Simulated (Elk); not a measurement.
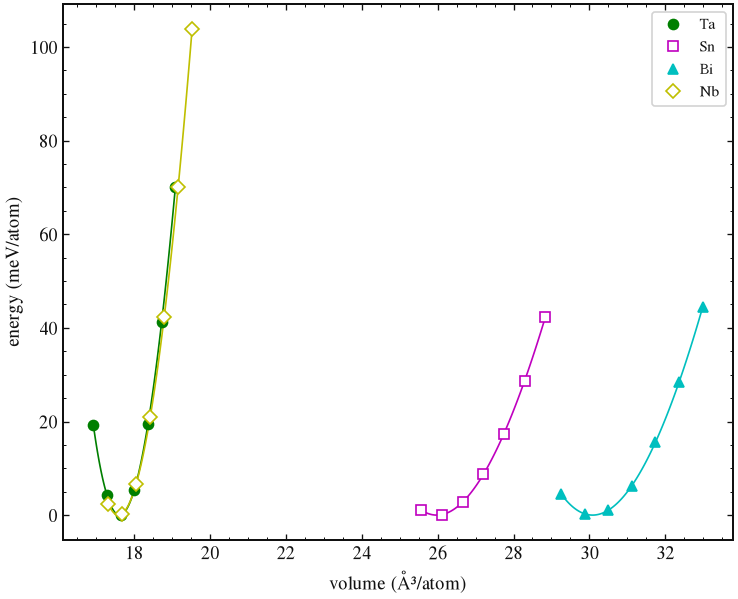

The picture above shows the energy against volume, with one curve for each element, for Bi, Nb, Sn and Ta (all in space group Im-3m (No. 229)).

Computed with Elk 11.2.3 (patched build): all-electron LAPW DFT, no spin polarisation; energies at scaled volumes of the given cell, shape and fractions fixed, counted from the fit's minimum, third-order Birch-Murnaghan fit. Level: PBEsol.

occupations Fermi–Dirac; smearing width 0.05 eV; potentials APW+lo converged.

Settings that differ: Ta: k mesh 11×11×11; Sn: k mesh 10×10×10; Bi: k mesh 9×9×9; Nb: k mesh 11×11×11.

Give the values behind the plot as a table.

Ta:
```csv
volume (Å³/atom),energy (meV/atom)
16.93,19.28
17.29,4.23
17.65,0.04
18.01,5.47
18.37,19.52
18.73,41.25
19.09,70.07
```

Sn:
```csv
volume (Å³/atom),energy (meV/atom)
25.57,1.08
26.12,0.09
26.66,2.78
27.20,8.75
27.75,17.41
28.29,28.70
28.84,42.28
```

Bi:
```csv
volume (Å³/atom),energy (meV/atom)
29.25,4.57
29.87,0.29
30.49,1.05
31.12,6.25
31.74,15.59
32.36,28.43
32.98,44.44
```

Nb:
```csv
volume (Å³/atom),energy (meV/atom)
17.32,2
17.69,0
18.06,7
18.43,21
18.80,42
19.17,70
19.53,104
```

Keep in mind: spin-orbit coupling left out, heavy elements (Bi).

Wall time of the runs: PBEsol single point, 88 s on 4 threads; PBEsol equation of state (3 runs), 1.7 to 4.1 min each on 2 threads. They ran on various Arm Neoverse and Intel Xeon processors. Launch command of the longest: `OMP_NUM_THREADS=2 elk`. Each time covers all that its run computed. The hosts were shared with other jobs.
